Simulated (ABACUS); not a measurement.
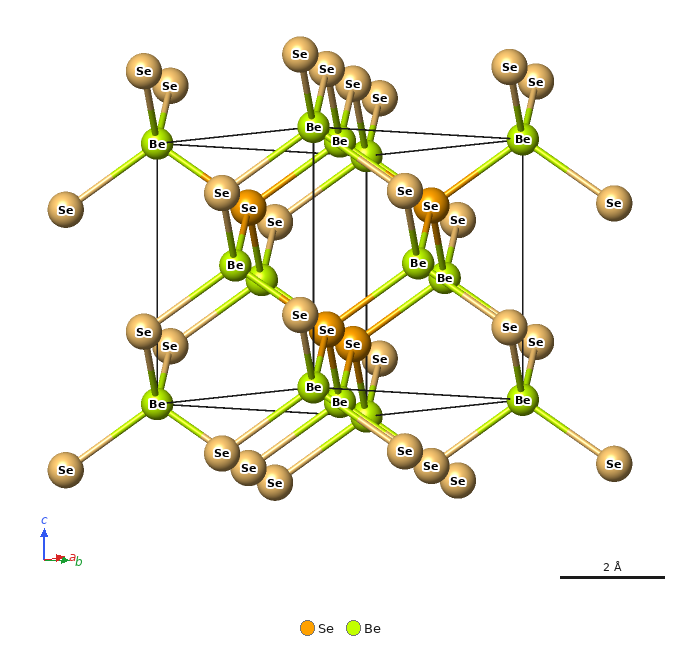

Figure 1. The structure (ball-and-stick view of the cell 4 times as large as that of the calculation, set on its symmetry axes, seen at an oblique angle; neighbours outside the cell are drawn fainter). An atom can appear more than once, as a periodic image. Near neighbours in the periodic cell (some may lie outside the picture): Se has 4 Be at 2.20 Å; Be has 4 Se at 2.20 Å.

## Electronic-structure run of BeSe (part 1 of 2)

System: BeSe (F-43m, 2 atoms in the cell).
Method: Kohn-Sham DFT of a periodic cell, LDA, PseudoDojo NC SR 0.4.1 LDA stringent, no spin polarisation (ABACUS 3.10.1).

The structure derives from an entry of the Crystallography Open Database.

### The program's output
```
ABACUS v3.10.1

               Atomic-orbital Based Ab-initio Computation at UStc

 ------------------------------------------------------------------------------------

 READING GENERAL INFORMATION
                           global_out_dir = OUT.BeSe/
                           global_in_card = INPUT
                               pseudo_dir = ./
                              orbital_dir =
                                    DSIZE = 4
                                    GSIZE = 1

 READING UNITCELL INFORMATION
                                    ntype = 2
                  lattice constant (Bohr) = 9.58091
              lattice constant (Angstrom) = 5.07

 READING ATOM TYPE 1
                               atom label = Se
                      L=0, number of zeta = 1
                      L=1, number of zeta = 1
                      L=2, number of zeta = 1
             number of atom for this type = 1

 READING ATOM TYPE 2
                               atom label = Be
                      L=0, number of zeta = 1
                      L=1, number of zeta = 1
                      L=2, number of zeta = 1
             number of atom for this type = 1

                        TOTAL ATOM NUMBER = 2
DIRECT COORDINATES
    atom                   x                   y                   z     mag                  vx                  vy                  vz
taud_Se1            0.2500000000        0.2500000000        0.2500000000  0.0000        0.0000000000        0.0000000000        0.0000000000
taud_Be1            0.0000000000        0.0000000000        0.0000000000  0.0000        0.0000000000        0.0000000000        0.0000000000

                          Volume (Bohr^3) = 219.867
                             Volume (A^3) = 32.5809

 Lattice vectors: (Cartesian coordinate: in unit of a_0)
                 -0.5                  +0                +0.5
                   +0                +0.5                +0.5
                 -0.5                +0.5                  +0
 Reciprocal vectors: (Cartesian coordinate: in unit of 2 pi/a_0)
                   -1                  -1                  +1
                   +1                  +1                  +1
                   -1                  +1                  -1
 The esolver type has been set to : ksdft_pw

                PAO radial cut off (Bohr) = 7

 Read in pseudopotential file is Se.upf
                     pseudopotential type = NC
          exchange-correlation functional = SLAPWNOGXNOGC
                 nonlocal core correction = 1
                        valence electrons = 24
                                     lmax = 2
                           number of zeta = 5
                     number of projectors = 6
                           L of projector = 0
                           L of projector = 0
                           L of projector = 1
                           L of projector = 1
                           L of projector = 2
                           L of projector = 2
 XC functional updated to : pz
          exchange-correlation functional = PZ
                PAO radial cut off (Bohr) = 7

 Read in pseudopotential file is Be.upf
                     pseudopotential type = NC
          exchange-correlation functional = SLAPWNOGXNOGC
                 nonlocal core correction = 0
                        valence electrons = 4
                                     lmax = 1
                           number of zeta = 2
                     number of projectors = 4
                           L of projector = 0
                           L of projector = 0
                           L of projector = 1
                           L of projector = 1
 XC functional updated to : pz
          exchange-correlation functional = PZ
     initial pseudo atomic orbital number = 15

 SETUP THE ELECTRONS NUMBER
            electron number of element Se = 24
      total electron number of element Se = 24
            electron number of element Be = 4
      total electron number of element Be = 4
            AUTOSET number of electrons:  = 28
                           occupied bands = 14
                                   NBANDS = 24
                                   NLOCAL = 18

%%%%%%%%%%%%%%%%%%%%%%%%%%%%%%%%%%%%%%%%%%%%%%%%%%%%%%%%%%%%%%%%%%%%%%%%%%%%%%%%%%%%%%%%%%%%%%%%%%%%%%%%%%
 Warning: the number of valence electrons in pseudopotential > 6 for Se: [Ar] 3d10 4s2 4p4
 Warning: the number of valence electrons in pseudopotential > 2 for Be: [He] 2s2
 Pseudopotentials with additional electrons can yield (more) accurate outcomes, but may be less efficient.
 If you're confident that your chosen pseudopotential is appropriate, you can safely ignore this warning.
%%%%%%%%%%%%%%%%%%%%%%%%%%%%%%%%%%%%%%%%%%%%%%%%%%%%%%%%%%%%%%%%%%%%%%%%%%%%%%%%%%%%%%%%%%%%%%%%%%%%%%%%%%

 SETUP THE PLANE WAVE BASIS
 energy cutoff for charge/potential (unit:Ry) = 424
            fft grid for charge/potential = [ 45, 45, 45 ]
                        fft grid division = [ 1, 1, 1 ]
        big fft grid for charge/potential = [ 45, 45, 45 ]
                                     nbxx = 24300
                                     nrxx = 24300

 SETUP PLANE WAVES FOR CHARGE/POTENTIAL
                    number of plane waves = 32455
                         number of sticks = 1345

 PARALLEL PW FOR CHARGE/POTENTIAL
     PROC   COLUMNS(POT)             PW
        1            336           8113
        2            336           8113
        3            337           8116
        4            336           8113
 --------------- sum -------------------
        4           1345          32455
                            number of |g| = 328
                                  max |g| = 984
                                  min |g| = 3

----------- Double Check Mixing Parameters Begin ------------
mixing_type: broyden
mixing_beta: 0.7
mixing_gg0: 1
mixing_gg0_min: 0.1
mixing_ndim: 8
----------- Double Check Mixing Parameters End ------------

 LATTICE VECTORS: (CARTESIAN COORDINATE: IN UNIT OF A0)
                 -0.5                  +0                +0.5
                   +0                +0.5                +0.5
                 -0.5                +0.5                  +0
                       right hand lattice = 1
                                   NORM_A = 0.707107
                                   NORM_B = 0.707107
                                   NORM_C = 0.707107
                           ALPHA (DEGREE) = 60
                           BETA  (DEGREE) = 60
                           GAMMA (DEGREE) = 60

 The lattice vectors have been changed (STRU_SIMPLE.cif)

(for optimal symmetric configuration:)
                             BRAVAIS TYPE = 3
                     BRAVAIS LATTICE NAME = 03. Cubic F (face-centered)
                                    ibrav = 3
                                    IBRAV = 3
                                  BRAVAIS = FACE CENTERED CUBIC
                       LATTICE CONSTANT A = 1
Original cell was already a primitive cell.
                        ROTATION MATRICES = 48
              PURE POINT GROUP OPERATIONS = 24
                   SPACE GROUP OPERATIONS = 24
                                       C2 = 3
                                       C3 = 8
                                       C4 = 0
                                       C6 = 0
                                       S1 = 6
                                       S3 = 0
                                       S4 = 6
                                       S6 = 0
                              POINT GROUP = T_d
                                       C2 = 3
                                       C3 = 8
                                       C4 = 0
                                       C6 = 0
                                       S1 = 6
                                       S3 = 0
                                       S4 = 6
                                       S6 = 0
               POINT GROUP IN SPACE GROUP = T_d

 SETUP K-POINTS
                                    nspin = 1
                   Input type of k points = Monkhorst-Pack(Gamma)
                                   nkstot = 343
                       right hand lattice = 1
(for reciprocal lattice: )
                             BRAVAIS TYPE = 2
                     BRAVAIS LATTICE NAME = 02. Cubic I (body-centered)
                                    ibrav = 2
                       right hand lattice = 1
(for k-lattice: )
                             BRAVAIS TYPE = 2
                     BRAVAIS LATTICE NAME = 02. Cubic I (body-centered)
                                    ibrav = 2
                       right hand lattice = 1
                        ROTATION MATRICES = 48
                               nkstot_ibz = 20
K-POINTS REDUCTION ACCORDING TO SYMMETRY
     IBZ    DIRECT_X    DIRECT_Y    DIRECT_Z  WEIGHT  ibz2bz
       1  0.00000000  0.00000000  0.00000000  0.0029       0
       2  0.14285714  0.14285714  0.14285714  0.0233       1
       3  0.28571429  0.28571429  0.28571429  0.0233       2
       4  0.42857143  0.42857143  0.42857143  0.0233       3
       5  0.14285714  0.14285714  0.00000000  0.0175       8
       6  0.28571429  0.14285714  0.28571429  0.0700       9
       7  0.42857143  0.28571429  0.42857143  0.0700      10
       8 -0.42857143  0.42857143  0.42857143  0.0700      11
       9  0.42857143  0.28571429  0.28571429  0.0700      12
      10  0.28571429  0.14285714  0.14285714  0.0350      13
      11  0.28571429  0.28571429  0.00000000  0.0175      16
      12  0.42857143  0.42857143  0.14285714  0.0700      17
      13 -0.28571429  0.42857143  0.42857143  0.0700      18
      14 -0.42857143  0.28571429  0.28571429  0.0350      19
      15  0.42857143  0.42857143  0.00000000  0.0175      24
      16 -0.14285714  0.42857143  0.42857143  0.0350      25
      17  0.42857143  0.28571429  0.14285714  0.0700      66
      18 -0.42857143  0.42857143  0.28571429  0.1399      67
      19 -0.42857143  0.42857143  0.14285714  0.0700      74
      20 -0.28571429  0.42857143  0.28571429  0.0700      75

                               nkstot now = 20
[... K-POINTS DIRECT COORDINATES: 20 rows ...]

           k-point number in this process = 20
       minimum distributed K point number = 20
[... stars of the k points ...]

[... K-POINTS CARTESIAN COORDINATES: 20 rows ...]

[... K-POINTS DIRECT COORDINATES: 20 rows ...]

 SETUP PLANE WAVES FOR WAVE FUNCTIONS
     energy cutoff for wavefunc (unit:Ry) = 106
              fft grid for wave functions = [ 45, 45, 45 ]
                    number of plane waves = 5209
                         number of sticks = 397

 PARALLEL PW FOR WAVE FUNCTIONS
     PROC   COLUMNS(POT)             PW
        1             99           1302
        2             99           1302
        3             99           1302
        4            100           1303
 --------------- sum -------------------
        4            397           5209

 SETUP NONLOCAL PSEUDOPOTENTIALS IN PLANE WAVE BASIS
 Se non-local projectors:
 projector 1 L=0
 projector 2 L=0
 projector 3 L=1
 projector 4 L=1
 projector 5 L=2
 projector 6 L=2
 Be non-local projectors:
 projector 1 L=0
 projector 2 L=0
 projector 3 L=1
 projector 4 L=1
      TOTAL NUMBER OF NONLOCAL PROJECTORS = 26

 Init Non-Local PseudoPotential table :
 Init Non-Local-Pseudopotential done.

                                     npwx = 1034

 Make real space PAO into reciprocal space.
       max mesh points in Pseudopotential = 701
     dq(describe PAO in reciprocal space) = 0.01
                                    max q = 1240

 number of pseudo atomic orbitals for Se is 5
WARNING: norm of atomic wavefunction # 4 of atomic type Se is 0.999995, renormalized
WARNING: norm of atomic wavefunction # 5 of atomic type Se is 0.999481, renormalized

 number of pseudo atomic orbitals for Be is 2
WARNING: norm of atomic wavefunction # 2 of atomic type Be is 0.998085, renormalized

 -------------------------------------------
 SELF-CONSISTENT
 -------------------------------------------
                                 init_chg = atomic

 PW ALGORITHM --------------- ION=   1  ELEC=   1--------------------------------
 Notice: Threshold on eigenvalues was too large.
 hsover_error=0.28 > DRHO=0.0369357
 Origin diag ethr = 0.01
 New diag ethr = 0.000131913
```

The command was `OMP_NUM_THREADS=1 mpirun -np 4 abacus > log`.
